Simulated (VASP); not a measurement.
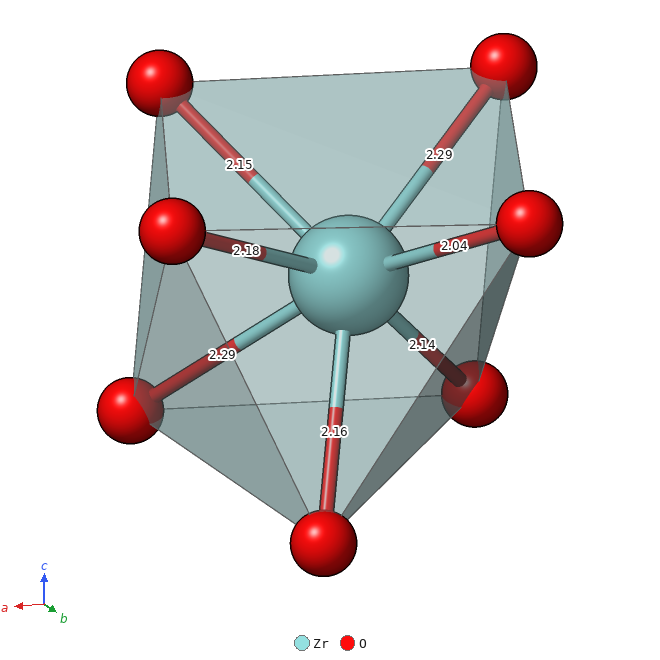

The ZrO7 unit about Zr in ZrO2. Origin: the geometry relaxed with VASP Kohn-Sham DFT of a periodic cell, BLYP with D4, VASP PAW PBE potentials, recommended in VASP.

ZrO2, space group Pca2_1 (No. 29), a = 5.321 Å, b = 5.099 Å, c = 5.129 Å, α = 90.00°, β = 90.00°, γ = 90.00°

```json
{"site": "Zr", "Wyckoff": "4a", "x": "0.5303", "y": "0.7342", "z": "0.2506"}
{"site": "O1", "Wyckoff": "4a", "x": "0.7277", "y": "0.4637", "z": "0.4992"}
{"site": "O2", "Wyckoff": "4a", "x": "0.8652", "y": "0.9338", "z": "0.3942"}
```

Q: Give the distortion indices.

A: It is closest to the capped trigonal prism.

```tsv
measure	value
mean bond length	2.179 Å
bond-length distortion index (Baur)	0.028
effective coordination number (Hoppe)	6.69
shape measure against the capped trigonal prism	0.75
shape measure against the capped octahedron	1.62
centre off the ligands' centroid by	0.20 Å
polyhedral volume	14.60 Å³
```

Timing: the BLYP+D4 cell relaxation behind this (12 atoms in its input) took 27 min (wall time) on one MPI rank of Intel Xeon 6975P-C (Granite Rapids). Command: `mpirun -np 1 vasp_std > vasp.out`. The host was shared with other jobs.
